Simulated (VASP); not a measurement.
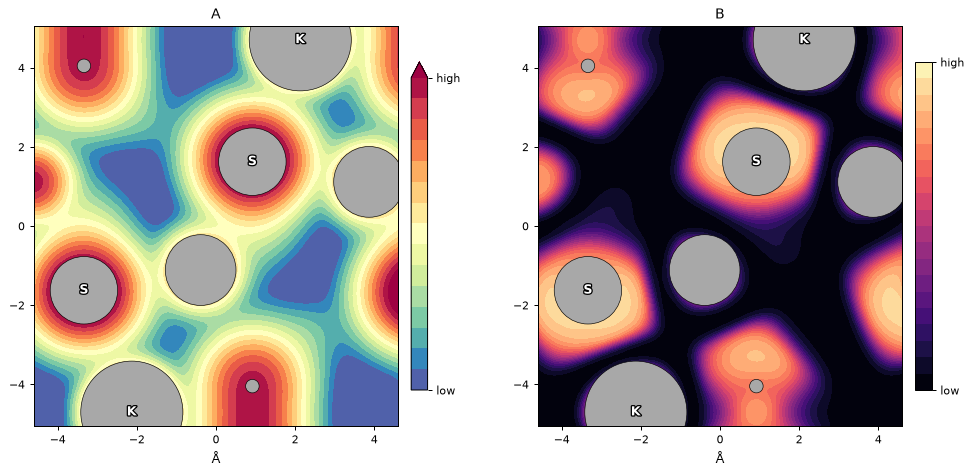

KS: 2 fields on the (101̄) plane of the conventional cell, with unlabelled colour scales. Grey discs cover the atomic cores.

Space group P-62m; a structure from a database of computed crystals, not necessarily the ambient phase.

Computed with Kohn-Sham DFT of a periodic cell, PBE, VASP PAW PBE potentials, recommended (VASP).

```xyz
12
Lattice="8.5125 0.0000 0.0000 -4.2563 7.3721 0.0000 0.0000 0.0000 5.8461" Properties=species:S:1:pos:R:3 pbc="T T T"
K     2.6145    0.0000    0.0000
K     2.9490    5.1078    0.0000
K    -1.3073    2.2643    0.0000
K     5.4662    0.0000    2.9231
K     1.5231    2.6382    2.9231
K    -2.7331    4.7339    2.9231
S     0.0000    0.0000    1.8650
S     0.0000    0.0000    3.9811
S     0.0000    4.9147    1.0654
S     0.0000    4.9147    4.7807
S     4.2563    2.4573    4.7807
S     4.2563    2.4573    1.0654
```

Q: Which field does each panel show? The fields are: electron localisation function and valence pseudo-density.

A: Panel A: valence pseudo-density. Panel B: electron localisation function. From the grid: K–S (3.31 Å): ρ at the midpoint is about 0.08 e/Å³; the ELF is about 0.10 at the midpoint; a closed-shell, largely ionic contact.

Time and hardware: the PBE single point behind this (12 atoms in its input) took 4.9 min on one MPI rank of Intel Xeon Platinum 8488C (Sapphire Rapids). Command: `mpirun -np 1 vasp_std > vasp.out`. The host was shared with other jobs.
